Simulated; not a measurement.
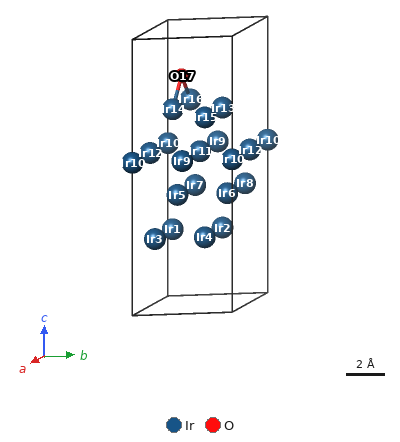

Figure 1. The starting structure (ball-and-stick view of the cell of the calculation, with the vacuum cut short, seen slightly off an axis; atoms are numbered from 1 in the order of the input). An atom can appear more than once, as a periodic image.

**Geometry relaxation of Ir$_{16}$O (part 1 of 3)**

System: Ir$_{16}$O (slab, 17 atoms in the cell).
Method: DFT PBE+D3(BJ), scalar-relativistic, plane waves, PAW, no spin polarisation.

The structure derives from an entry of the Crystallography Open Database. The input holds or restrains some coordinates. Figures and captions count atoms from 1; the log counts them from 0 in places.

### The input
```yaml
crystal:
  lattice:
    - [5.4313533143, 0.0, 0.0]
    - [-2.7156766571, 4.7036899471, 0.0]
    - [0.0, 0.0, 25.6520221164]
  atoms:
    - { symbol: Ir, position: [0.3333333333, 0.1666666667, 0.331357893] }
    - { symbol: Ir, position: [0.3333333333, 0.6666666667, 0.331357893] }
    - { symbol: Ir, position: [0.8333333333, 0.1666666667, 0.331357893] }
    - { symbol: Ir, position: [0.8333333333, 0.6666666667, 0.331357893] }
    - { symbol: Ir, position: [0.6666666667, 0.3333333333, 0.41779711] }
    - { symbol: Ir, position: [0.6666666667, 0.8333333333, 0.41779711] }
    - { symbol: Ir, position: [0.1666666667, 0.3333333333, 0.41779711] }
    - { symbol: Ir, position: [0.1666666667, 0.8333333333, 0.41779711] }
    - { symbol: Ir, position: [0.0, 0.5, 0.5030025083] }
    - { symbol: Ir, position: [0.0, 0.0, 0.5030025083] }
    - { symbol: Ir, position: [0.5, 0.5, 0.5030025083] }
    - { symbol: Ir, position: [0.5, 0.0, 0.5030025083] }
    - { symbol: Ir, position: [0.3333333333, 0.6666666667, 0.5883005966] }
    - { symbol: Ir, position: [0.3333333333, 0.1666666667, 0.5883005966] }
    - { symbol: Ir, position: [0.8333333333, 0.6666666667, 0.5883005966] }
    - { symbol: Ir, position: [0.8333333333, 0.1666666667, 0.5883005966] }
    - { symbol: O, position: [0.0833333333, 0.1666666667, 0.6498941814] }
basis:
  ecutwfc: 420
kpoints:
  mp_grid: { grid: [6, 6, 1] }
hamiltonian:
  xc: pbe
  dispersion: d3bj
scf:
  occupations: { method: gaussian, width: 0.1 }
output:
  forces: true
  eigenvalues: true
  write_density: true
  write_potential: true
  elf: true
  volumetric_format: npy
relax:
  adjacent_minimum: "off"
  f_tol: 0.03
  max_steps: 70
  constraints: [{ sites: [0, 1, 2, 3, 4, 5, 6, 7] }]
efield:
  axis: 3
  dipole_correction: true
```

Command:
```bash
dft run input.yaml --threads 4 --pin off --max-ram 10240MiB --backend cpu --events-out ev --progress --plain --runs-dir out
```

### What the program printed
```
Engine: dft, x86_64-unknown-linux-gnu
Pseudopotentials: kind: paw
Pseudopotential: Ir, paw, valence charge 17, recommended cutoff 420 eV (normal), Ir.paw
Pseudopotential: O, paw, valence charge 6, recommended cutoff 420 eV (normal), O.paw
Functional definition: PBE
  parameter kappa = 0.804
  parameter beta = 0.06672455060314922
  exchange = pbe_x(kappa = kappa, mu = beta*pi^2/3)
  correlation = pbe_c(beta = beta)
Crystal: 17 atoms, lattice volume = 655.343 Å³
Basis set: ecut = 420 eV, 12763 PW (Γ), exchange–correlation on 80×80×360 points (8 copies of the dense FFT grid, shifted against one another)
Bands: 167, of which v1, the nominal top of the filled ones, is band 139 counted from 1 (138 counted from 0)
Symmetry: 2 space group operations
Space group: Cm (ITA 8), of the structure as read, at distance tolerance 8.7e-5 Å
k-points: 13 of 36 (time reversal used)
Non-local potential: Ir, projectors of the file, l = 0: 3, l = 1: 2, l = 2: 2, l = 3: 1
Non-local potential: O, projectors of the file, l = 0: 2, l = 1: 2, l = 2: 1
PAW form: soft (Blöchl's): semilocal exchange-correlation on the pseudo side does not see the compensation charge
PAW one-centre angular grid: Ir, 590 points (default); XC on 64 Gauss nodes
PAW one-centre angular grid: O, 110 points (default); XC on 64 Gauss nodes
Initial density: superposition of atomic densities (neutral atoms: chi_scale 0, normalization atom), corrected by the library's trained network
Initial wavefunctions: pseudopotential atomic-orbital guess
Functional: x = pbe(κ = 0.804, μ = 0.2195149727645171), c = pbe(β = 0.06672455060314922)
SCF iter   1: F=—  HF=-191532.574262 eV  |F-HF|=—  |Δ(HF+E_count)|=         —  Δρ=7.31e-3  dr2=1.66e0  ethr=1.77e-3  p=-0.111 e·Å  D=-3.07e-2 V/Å  ΔV_dip=0.79 eV  dr2_dipole=8.54e-3  V_vac-E_F(+/−)=5.98/5.20 eV  ⟨swp⟩=8.3  Hψ=9890  notcnv=0  defer=26
efield: sawtooth ramp at fractional position 0.9406 (placed from the atoms, in the widest stretch of the axis that holds none; the zero of the levels goes with the place), width 0.1000; the density the first Hamiltonian is built on has a dipole p = -0.111 e·Å; the dipole correction subtracts the counter field D = -3.07e-2 V/Å, which shifts the + side's vacuum level by +0.79 eV against the − side's; the planar-averaged density in the ramp window peaks in size at 2.9e-5 e/Å³
preconditioner: auto → LDOS  [metal: Δε(μ)=0.020 eV  Ē_g=6.424 eV  σ=0.100 eV  W_gap=0.11  n_scr=126 (ndim 8)  ℏωp=17.8 eV  f_vac=0.589  D(μ)=17.94/eV (n_scr^D=108)  β→1.0]
SCF iter   2: F=—  HF=-191532.558553 eV  |F-HF|=—  |Δ(HF+E_count)|=   1.57e-2  Δρ=3.17e-3  dr2=1.41e-1  ethr=5.98e-4  p=-0.097 e·Å  D=-2.67e-2 V/Å  ΔV_dip=0.69 eV  dr2_dipole=3.54e-3  V_vac-E_F(+/−)=6.19/5.50 eV  ⟨swp⟩=1.3  Hψ=2608  notcnv=0  defer=110
SCF iter   3: F=—  HF=-191532.544533 eV  |F-HF|=—  |Δ(HF+E_count)|=   1.40e-2  Δρ=1.04e-3  dr2=1.79e-2  ethr=5.09e-5  p=-0.100 e·Å  D=-2.75e-2 V/Å  ΔV_dip=0.71 eV  dr2_dipole=7.39e-4  V_vac-E_F(+/−)=6.19/5.49 eV  ⟨swp⟩=2.4  Hψ=3250  notcnv=0  defer=110
SCF iter   4: F=—  HF=-191532.544029 eV  |F-HF|=—  |Δ(HF+E_count)|=   5.03e-4  Δρ=2.91e-4  dr2=1.48e-3  ethr=6.42e-6  p=-0.099 e·Å  D=-2.74e-2 V/Å  ΔV_dip=0.70 eV  dr2_dipole=1.90e-4  V_vac-E_F(+/−)=6.20/5.50 eV  ⟨swp⟩=2.6  Hψ=3143  notcnv=0  defer=98
SCF iter   5: F=—  HF=-191532.544022 eV  |F-HF|=—  |Δ(HF+E_count)|=   7.06e-6  Δρ=1.10e-4  dr2=2.55e-4  ethr=5.31e-7  p=-0.099 e·Å  D=-2.73e-2 V/Å  ΔV_dip=0.70 eV  dr2_dipole=4.48e-5  V_vac-E_F(+/−)=6.20/5.50 eV  ⟨swp⟩=2.8  Hψ=3643  notcnv=0  defer=96
SCF iter   6: F=—  HF=-191532.544098 eV  |F-HF|=—  |Δ(HF+E_count)|=   7.53e-5  Δρ=4.58e-5  dr2=2.39e-5  ethr=9.18e-8  p=-0.099 e·Å  D=-2.73e-2 V/Å  ΔV_dip=0.70 eV  dr2_dipole=6.06e-6  V_vac-E_F(+/−)=6.20/5.50 eV  ⟨swp⟩=2.2  Hψ=2974  notcnv=0  defer=95
SCF iter   7: F=-191532.544131 eV  HF=-191532.544125 eV  |F-HF|=5.62e-6  |Δ(HF+E_count)|=   2.74e-5  Δρ=2.03e-5  dr2=3.58e-6  ethr=8.09e-9  p=-0.099 e·Å  D=-2.73e-2 V/Å  ΔV_dip=0.70 eV  dr2_dipole=1.35e-7  V_vac-E_F(+/−)=6.20/5.50 eV  ⟨swp⟩=24.2  Hψ=22459  notcnv=0
SCF 1 converged in 7 iterations: F = -191532.544131 eV  dr2 = 3.58e-6
  greatest PAW one-centre occupation: 1.000 electrons in one spin orbital (limit 2), on the Ir atom at site 11 (counted from 0), in its partial waves of l = 0
relax step   1: F+E_penalty+E_count = -191532.54413068 eV  Δ(F+E_penalty+E_count) = +0.000e0 eV  max|allowed force component| = 1.610e0 eV/Å  Δτ_max = 0.0000 Å  (7 SCF iters, dr2 threshold 2.25e-5 eV, accepted)
Initial density: handed on by an earlier stage of this run
Initial wavefunctions: those handed on with the density
iter 1 solved again at ethr=8.15e-5 eV; its pass at ethr=3.10e-3 eV (dr2=2.27e-1 eV) is discarded
SCF iter   1: F=—  HF=-191532.718978 eV  |F-HF|=—  |Δ(HF+E_count)|=         —  Δρ=6.70e-3  dr2=1.88e-1  ethr=8.15e-5  p=-0.099 e·Å  D=-2.73e-2 V/Å  ΔV_dip=0.70 eV  dr2_dipole=1.72e-2  V_vac-E_F(+/−)=6.19/5.49 eV  ⟨swp⟩=2.2  Hψ=7749  notcnv=0  defer=186
efield: sawtooth ramp at fractional position 0.9406 (handed on by an earlier solve), width 0.1000; the density the first Hamiltonian is built on has a dipole p = -0.099 e·Å; the dipole correction subtracts the counter field D = -2.73e-2 V/Å, which shifts the + side's vacuum level by +0.70 eV against the − side's; the planar-averaged density in the ramp window peaks in size at 1.7e-6 e/Å³
preconditioner: auto → LDOS  [metal: Δε(μ)=0.019 eV  Ē_g=6.434 eV  σ=0.100 eV  W_gap=0.10  n_scr=126 (ndim 8)  ℏωp=17.8 eV  f_vac=0.588  D(μ)=18.18/eV (n_scr^D=108)  β→1.0]
SCF iter   2: F=—  HF=-191532.708477 eV  |F-HF|=—  |Δ(HF+E_count)|=   1.05e-2  Δρ=1.93e-3  dr2=3.69e-2  ethr=6.77e-5  p=-0.083 e·Å  D=-2.29e-2 V/Å  ΔV_dip=0.59 eV  dr2_dipole=4.91e-4  V_vac-E_F(+/−)=6.09/5.50 eV  ⟨swp⟩=2.0  Hψ=3305  notcnv=0  defer=186
SCF iter   3: F=—  HF=-191532.706245 eV  |F-HF|=—  |Δ(HF+E_count)|=   2.23e-3  Δρ=1.06e-3  dr2=1.90e-2  ethr=1.33e-5  p=-0.080 e·Å  D=-2.21e-2 V/Å  ΔV_dip=0.57 eV  dr2_dipole=1.11e-4  V_vac-E_F(+/−)=6.07/5.50 eV  ⟨swp⟩=2.5  Hψ=3811  notcnv=0  defer=189
SCF iter   4: F=—  HF=-191532.701784 eV  |F-HF|=—  |Δ(HF+E_count)|=   4.46e-3  Δρ=3.69e-4  dr2=1.05e-3  ethr=6.84e-6  p=-0.080 e·Å  D=-2.21e-2 V/Å  ΔV_dip=0.57 eV  dr2_dipole=2.02e-5  V_vac-E_F(+/−)=6.07/5.50 eV  ⟨swp⟩=2.8  Hψ=3757  notcnv=0  defer=189
SCF iter   5: F=—  HF=-191532.701725 eV  |F-HF|=—  |Δ(HF+E_count)|=   5.89e-5  Δρ=1.16e-4  dr2=1.54e-4  ethr=3.78e-7  p=-0.080 e·Å  D=-2.21e-2 V/Å  ΔV_dip=0.57 eV  dr2_dipole=5.70e-7  V_vac-E_F(+/−)=6.07/5.50 eV  ⟨swp⟩=2.2  Hψ=3600  notcnv=0  defer=189
SCF iter   6: F=-191532.701751 eV  HF=-191532.701755 eV  |F-HF|=4.80e-6  |Δ(HF+E_count)|=   3.02e-5  Δρ=5.37e-5  dr2=3.49e-5  ethr=3.60e-8  p=-0.080 e·Å  D=-2.20e-2 V/Å  ΔV_dip=0.57 eV  dr2_dipole=5.15e-10  V_vac-E_F(+/−)=6.07/5.50 eV  ⟨swp⟩=21.8  Hψ=25012  notcnv=0
SCF 2 converged in 6 iterations: F = -191532.701751 eV  dr2 = 3.49e-5
[... from here on the iterations of each SCF are left out, up to the last one ...]
relax step   2: F+E_penalty+E_count = -191532.70175069 eV  Δ(F+E_penalty+E_count) = -1.576e-1 eV  max|allowed force component| = 8.434e-1 eV/Å  Δτ_max = 0.1216 Å  (6 SCF iters, dr2 threshold 1.00e-4 eV, accepted)
efield: sawtooth ramp at fractional position 0.9406 (handed on by an earlier solve), width 0.1000; the density the first Hamiltonian is built on has a dipole p = -0.080 e·Å; the dipole correction subtracts the counter field D = -2.20e-2 V/Å, which shifts the + side's vacuum level by +0.56 eV against the − side's; the planar-averaged density in the ramp window peaks in size at 1.5e-6 e/Å³
preconditioner: auto → LDOS  [metal: Δε(μ)=0.013 eV  Ē_g=6.480 eV  σ=0.100 eV  W_gap=0.08  n_scr=126 (ndim 8)  ℏωp=17.8 eV  f_vac=0.590  D(μ)=19.19/eV (n_scr^D=108)  β→1.0]
SCF 3 converged in 6 iterations: F = -191532.835349 eV  dr2 = 1.49e-5
relax step   3: F+E_penalty+E_count = -191532.83534940 eV  Δ(F+E_penalty+E_count) = -1.336e-1 eV  max|allowed force component| = 6.484e-1 eV/Å  Δτ_max = 0.1942 Å  (6 SCF iters, dr2 threshold 4.45e-5 eV, accepted)
efield: sawtooth ramp at fractional position 0.9406 (handed on by an earlier solve), width 0.1000; the density the first Hamiltonian is built on has a dipole p = -0.054 e·Å; the dipole correction subtracts the counter field D = -1.49e-2 V/Å, which shifts the + side's vacuum level by +0.38 eV against the − side's; the planar-averaged density in the ramp window peaks in size at 1.7e-6 e/Å³
preconditioner: auto → LDOS  [metal: Δε(μ)=0.005 eV  Ē_g=6.484 eV  σ=0.100 eV  W_gap=0.03  n_scr=126 (ndim 8)  ℏωp=17.8 eV  f_vac=0.590  D(μ)=19.69/eV (n_scr^D=126)  β→1.0]
SCF 4 converged in 6 iterations: F = -191533.014012 eV  dr2 = 2.48e-5
relax step   4: F+E_penalty+E_count = -191533.01401243 eV  Δ(F+E_penalty+E_count) = -1.787e-1 eV  max|allowed force component| = 9.010e-1 eV/Å  Δτ_max = 0.1983 Å  (6 SCF iters, dr2 threshold 1.00e-4 eV, accepted)
efield: sawtooth ramp at fractional position 0.9406 (handed on by an earlier solve), width 0.1000; the density the first Hamiltonian is built on has a dipole p = -0.049 e·Å; the dipole correction subtracts the counter field D = -1.35e-2 V/Å, which shifts the + side's vacuum level by +0.35 eV against the − side's; the planar-averaged density in the ramp window peaks in size at 2.1e-6 e/Å³
preconditioner: auto → LDOS  [metal: Δε(μ)=0.012 eV  Ē_g=6.494 eV  σ=0.100 eV  W_gap=0.07  n_scr=126 (ndim 8)  ℏωp=17.8 eV  f_vac=0.591  D(μ)=18.42/eV (n_scr^D=108)  β→1.0]
SCF 5 converged in 6 iterations: F = -191533.214148 eV  dr2 = 1.97e-5
relax step   5: F+E_penalty+E_count = -191533.21414774 eV  Δ(F+E_penalty+E_count) = -2.001e-1 eV  max|allowed force component| = 5.736e-1 eV/Å  Δτ_max = 0.1950 Å  (6 SCF iters, dr2 threshold 1.00e-4 eV, accepted)
efield: sawtooth ramp at fractional position 0.9406 (handed on by an earlier solve), width 0.1000; the density the first Hamiltonian is built on has a dipole p = -0.041 e·Å; the dipole correction subtracts the counter field D = -1.14e-2 V/Å, which shifts the + side's vacuum level by +0.29 eV against the − side's; the planar-averaged density in the ramp window peaks in size at 1.8e-6 e/Å³
preconditioner: auto → LDOS  [metal: Δε(μ)=0.025 eV  Ē_g=6.528 eV  σ=0.100 eV  W_gap=0.14  n_scr=126 (ndim 8)  ℏωp=17.8 eV  f_vac=0.591  D(μ)=17.02/eV (n_scr^D=94)  β→1.0]
SCF 6 converged in 5 iterations: F = -191533.218998 eV  dr2 = 7.58e-5
relax step   6: F+E_penalty+E_count = -191533.21899805 eV  Δ(F+E_penalty+E_count) = -4.850e-3 eV  max|allowed force component| = 1.255e0 eV/Å  Δτ_max = 0.1999 Å  (5 SCF iters, dr2 threshold 1.00e-4 eV, accepted)
efield: sawtooth ramp at fractional position 0.9406 (handed on by an earlier solve), width 0.1000; the density the first Hamiltonian is built on has a dipole p = -0.017 e·Å; the dipole correction subtracts the counter field D = -4.73e-3 V/Å, which shifts the + side's vacuum level by +0.12 eV against the − side's; the planar-averaged density in the ramp window peaks in size at 1.6e-6 e/Å³
preconditioner: auto → LDOS  [metal: Δε(μ)=0.030 eV  Ē_g=6.507 eV  σ=0.100 eV  W_gap=0.17  n_scr=126 (ndim 8)  ℏωp=17.8 eV  f_vac=0.591  D(μ)=16.18/eV (n_scr^D=94)  β→1.0]
SCF 7 converged in 5 iterations: F = -191533.284742 eV  dr2 = 2.45e-5
relax step   7: F+E_penalty+E_count = -191533.28474169 eV  Δ(F+E_penalty+E_count) = -6.574e-2 eV  max|allowed force component| = 3.166e-1 eV/Å  Δτ_max = 0.0803 Å  (5 SCF iters, dr2 threshold 1.00e-4 eV, accepted)
efield: sawtooth ramp at fractional position 0.9406 (handed on by an earlier solve), width 0.1000; the density the first Hamiltonian is built on has a dipole p = -0.025 e·Å; the dipole correction subtracts the counter field D = -7.01e-3 V/Å, which shifts the + side's vacuum level by +0.18 eV against the − side's; the planar-averaged density in the ramp window peaks in size at 1.7e-6 e/Å³
preconditioner: auto → LDOS  [metal: Δε(μ)=0.030 eV  Ē_g=6.506 eV  σ=0.100 eV  W_gap=0.17  n_scr=126 (ndim 8)  ℏωp=17.8 eV  f_vac=0.591  D(μ)=16.47/eV (n_scr^D=94)  β→1.0]
SCF 8 converged in 5 iterations: F = -191533.290548 eV  dr2 = 4.75e-6
  Residual-converged pass: ⟨swp⟩=1.0  Hψ=2223  notcnv=0  max |occ|·‖R‖ = 7.1e-9 eV (tolerance 1.0e-8 eV)  dr2=4.75e-6  dr2_onsite=4.17e-8  max |Δocc| = 4.1e-11
relax step   8: F+E_penalty+E_count = -191533.29054751 eV  Δ(F+E_penalty+E_count) = -5.806e-3 eV  max|allowed force component| = 4.428e-2 eV/Å  Δτ_max = 0.0299 Å  (5 SCF iters, dr2 threshold 6.38e-6 eV, accepted)
SCF iter   1: F=—  HF=-191533.290081 eV  |F-HF|=—  |Δ(HF+E_count)|=         —  Δρ=1.72e-4  dr2=2.03e-4  ethr=5.74e-7  p=-0.024 e·Å  D=-6.54e-3 V/Å  ΔV_dip=0.17 eV  dr2_dipole=1.10e-5  V_vac-E_F(+/−)=5.63/5.47 eV  ⟨swp⟩=2.4  Hψ=3671  notcnv=0
efield: sawtooth ramp at fractional position 0.9406 (handed on by an earlier solve), width 0.1000; the density the first Hamiltonian is built on has a dipole p = -0.024 e·Å; the dipole correction subtracts the counter field D = -6.54e-3 V/Å, which shifts the + side's vacuum level by +0.17 eV against the − side's; the planar-averaged density in the ramp window peaks in size at 1.6e-6 e/Å³
preconditioner: auto → LDOS  [metal: Δε(μ)=0.033 eV  Ē_g=6.506 eV  σ=0.100 eV  W_gap=0.18  n_scr=126 (ndim 8)  ℏωp=17.8 eV  f_vac=0.591  D(μ)=16.50/eV (n_scr^D=94)  β→1.0]
SCF iter   2: F=—  HF=-191533.290034 eV  |F-HF|=—  |Δ(HF+E_count)|=   4.69e-5  Δρ=8.33e-5  dr2=1.02e-4  ethr=7.29e-8  p=-0.024 e·Å  D=-6.69e-3 V/Å  ΔV_dip=0.17 eV  dr2_dipole=1.65e-6  V_vac-E_F(+/−)=5.64/5.47 eV  ⟨swp⟩=3.0  Hψ=4600  notcnv=0
SCF iter   3: F=—  HF=-191533.290012 eV  |F-HF|=—  |Δ(HF+E_count)|=   2.20e-5  Δρ=3.03e-5  dr2=1.57e-5  ethr=3.65e-8  p=-0.024 e·Å  D=-6.68e-3 V/Å  ΔV_dip=0.17 eV  dr2_dipole=7.00e-9  V_vac-E_F(+/−)=5.64/5.47 eV  ⟨swp⟩=2.0  Hψ=3272  notcnv=0
SCF iter   4: F=—  HF=-191533.290776 eV  |F-HF|=—  |Δ(HF+E_count)|=   7.64e-4  Δρ=8.14e-6  dr2=7.71e-7  ethr=5.63e-9  p=-0.024 e·Å  D=-6.69e-3 V/Å  ΔV_dip=0.17 eV  dr2_dipole=1.80e-9  V_vac-E_F(+/−)=5.64/5.47 eV  ⟨swp⟩=3.0  Hψ=3701  notcnv=0
SCF iter   5: F=—  HF=-191533.290776 eV  |F-HF|=—  |Δ(HF+E_count)|=   3.19e-7  Δρ=3.22e-6  dr2=1.62e-7  ethr=2.77e-10  p=-0.024 e·Å  D=-6.69e-3 V/Å  ΔV_dip=0.17 eV  dr2_dipole=5.92e-9  V_vac-E_F(+/−)=5.64/5.47 eV  ⟨swp⟩=2.2  Hψ=3633  notcnv=0
SCF iter   6: F=-191533.290776 eV  HF=-191533.290776 eV  |F-HF|=6.57e-8  |Δ(HF+E_count)|=   1.14e-7  Δρ=1.27e-6  dr2=2.00e-8  ethr=3.60e-11  p=-0.024 e·Å  D=-6.70e-3 V/Å  ΔV_dip=0.17 eV  dr2_dipole=2.61e-9  V_vac-E_F(+/−)=5.64/5.47 eV  ⟨swp⟩=17.0  Hψ=18042  notcnv=0
SCF 9 converged in 6 iterations: F = -191533.290776 eV  dr2 = 2.00e-8
relax step   9: F+E_penalty+E_count = -191533.29077639 eV  Δ(F+E_penalty+E_count) = -2.289e-4 eV  max|allowed force component| = 1.885e-3 eV/Å  Δτ_max = 0.0034 Å  (6 SCF iters, accepted)
```

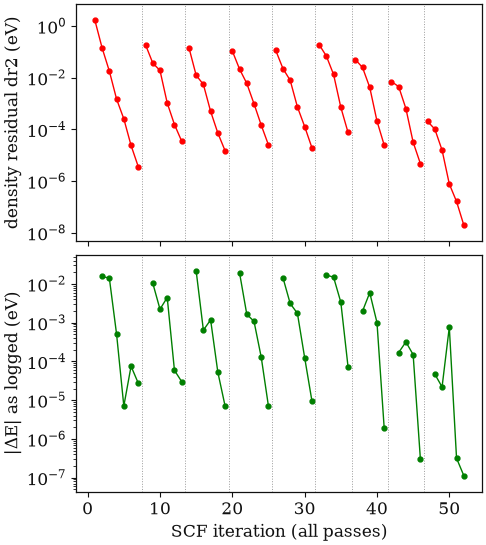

Figure 2. Convergence of the self-consistent field: density residual dr2 and size of the energy change against the SCF iteration. The dotted lines part the SCF passes of the relaxation: geometry steps, rejected trials and re-solves on a re-selected basis. The 9 passes take 5 to 7 iterations each, 52 in all.

The PBE+D3(BJ) relaxation behind this (17 atoms in its input) took 4.4 min of wall time on 4 threads of Intel Xeon Platinum 8488C (Sapphire Rapids), with a peak memory of 2.8 GiB. The host was shared, so the time is rough. The program was a development build.
